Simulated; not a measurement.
Si$_{12}$O$_{25}$ (cell with a defect)

```cif
data_structure
_symmetry_space_group_name_H-M 'P 1'
_symmetry_Int_Tables_number 1
_cell_length_a 7.3180
_cell_length_b 7.3180
_cell_length_c 9.8420
_cell_angle_alpha 70.353
_cell_angle_beta 70.353
_cell_angle_gamma 71.234
_cell_volume 454.36
loop_
_atom_site_label
_atom_site_type_symbol
_atom_site_fract_x
_atom_site_fract_y
_atom_site_fract_z
_atom_site_occupancy
Si1 Si 0.18600 0.64956 0.90935 1
Si2 Si 0.32499 0.84643 0.07203 1
Si3 Si 0.24734 0.25177 0.14387 1
O1 O 0.29177 0.42729 0.99218 1
O2 O 0.21287 0.06977 0.09958 1
O3 O 0.73355 0.31582 0.20085 1
O4 O 0.43978 0.16840 0.21293 1
O5 O 0.05111 0.33793 0.26360 1
O6 O 0.76402 0.17890 0.97853 1
Si4 Si 0.17965 0.66161 0.39589 1
Si5 Si 0.32866 0.84724 0.57978 1
Si6 Si 0.24537 0.25656 0.63518 1
O7 O 0.28311 0.43307 0.48477 1
O8 O 0.21104 0.06968 0.59788 1
O9 O 0.71998 0.32607 0.70569 1
O10 O 0.43500 0.17406 0.70899 1
O11 O 0.05155 0.32993 0.76310 1
O12 O 0.75632 0.18925 0.48070 1
Si7 Si 0.68020 0.14735 0.15764 1
Si8 Si 0.81142 0.35126 0.32371 1
Si9 Si 0.74708 0.74340 0.39090 1
O13 O 0.78533 0.92152 0.23796 1
O14 O 0.69683 0.57368 0.34678 1
O15 O 0.26600 0.79600 0.45605 1
O16 O 0.94303 0.64158 0.45828 1
O17 O 0.56790 0.83045 0.52060 1
O18 O 0.29195 0.66289 0.22034 1
Si10 Si 0.67426 0.15526 0.65921 1
Si11 Si 0.81214 0.35193 0.82470 1
Si12 Si 0.75311 0.75409 0.88698 1
O19 O 0.79001 0.93264 0.73570 1
O20 O 0.70760 0.57357 0.85175 1
O21 O 0.23346 0.82305 0.95168 1
O22 O 0.94621 0.67351 0.95517 1
O23 O 0.56165 0.83993 0.01020 1
O24 O 0.27812 0.67523 0.73169 1
O25 O 0.04147 0.93624 0.33831 1
```

PAW files of the earlier set (soft_1); spin-polarised.

Method: DFT PBE, scalar-relativistic, plane waves, PAW.

The density is the valence pseudo-density of a PAW calculation; it isn't the true density close to the nuclei.

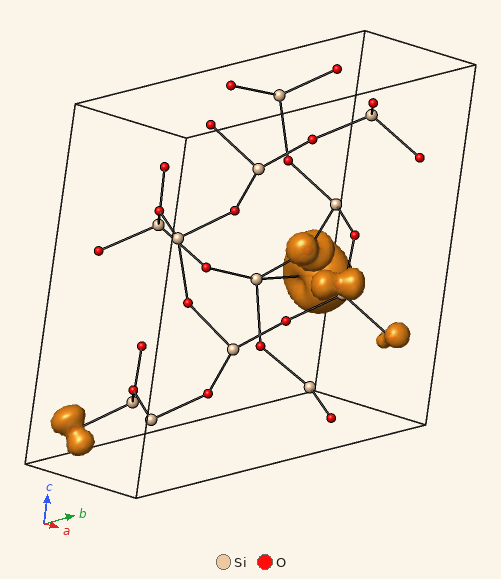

Figure 1. Isosurface of the magnetisation density (up minus down) at +0.08 e/Å³ (orange), seen slightly off an axis. Sticks mark near contacts.

**Which atoms carry the moments, and with what signs?**

The largest spin moments sit on O: +1.3 μB in one cell of 37 atoms, with smaller moments on other sites: O (up to +0.17 μB): a single local moment. The cell of the calculation (37 atoms) carries 2.0 μB of net spin moment.

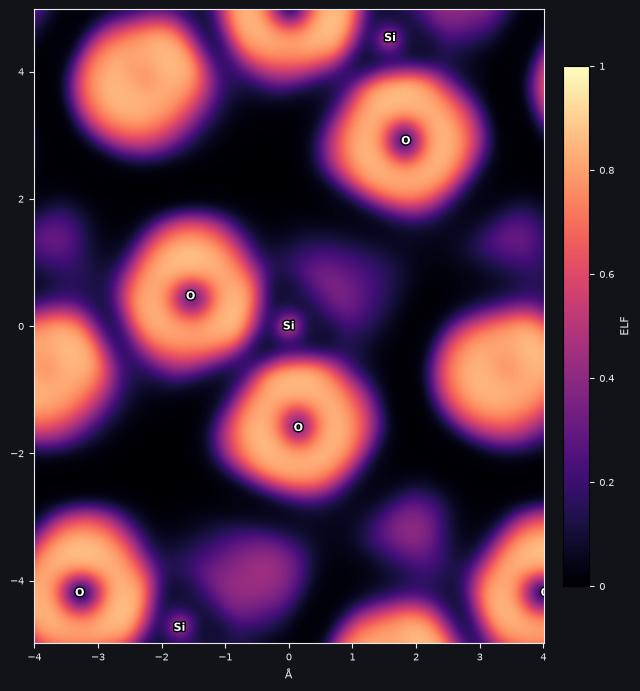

Figure 2. ELF on the (010) plane of the calculation cell.

**Read the bonding off the picture.**

The plane passes through Si and O nuclei.
Atoms just off the plane (Si, 0.6 Å away and O, 0.5 Å away) can leave unmarked features too.
Si–O (1.62 Å): the ELF peaks at about 0.85 between the atoms: a polar covalent bond.
Si–O (1.67 Å): the ELF peaks at about 0.85 between the atoms.
The ELF also peaks beside O, away from the bonds: non-bonding electrons, paired or unpaired.

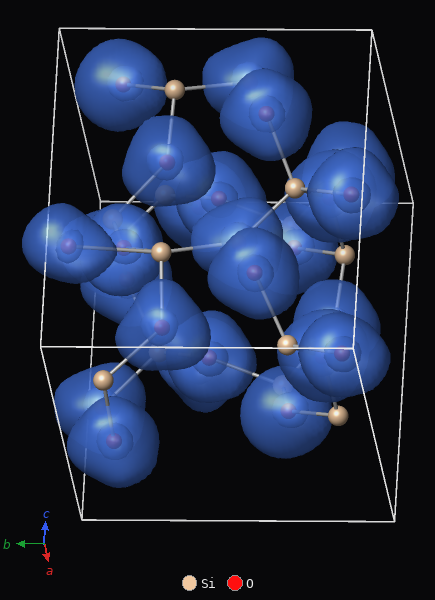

Figure 3. Isosurface of the ELF at 0.7 (blue), seen at an oblique angle. Core shells and regions of very low density are left out. Sticks mark near contacts.

**What do the ELF domains correspond to?**

The ELF exceeds this value in 25 regions on O in which the atom's valence shell and bonds are merged, counted in one cell of 37 atoms. Any copies at cell faces, edges or corners count once. Profiles from the grid: Si–O (1.61 Å): the ELF peaks at about 0.85 between the atoms; a short, strongly polar bond. Si–O (1.66 Å): the ELF peaks at about 0.85 between the atoms.

Timing: a run of the PBE relaxation behind this (37 atoms in its input) took 5.3 min of wall time on 4 threads of Intel Xeon Platinum 8259CL (Skylake/Cascade Lake), with a peak memory of 2 GiB. Command: `dft run input.yaml --threads 4 --pin off --max-ram 10240MiB --backend cpu --events-out ev --progress --plain --runs-dir out`. The host was shared, and the program was a development build.
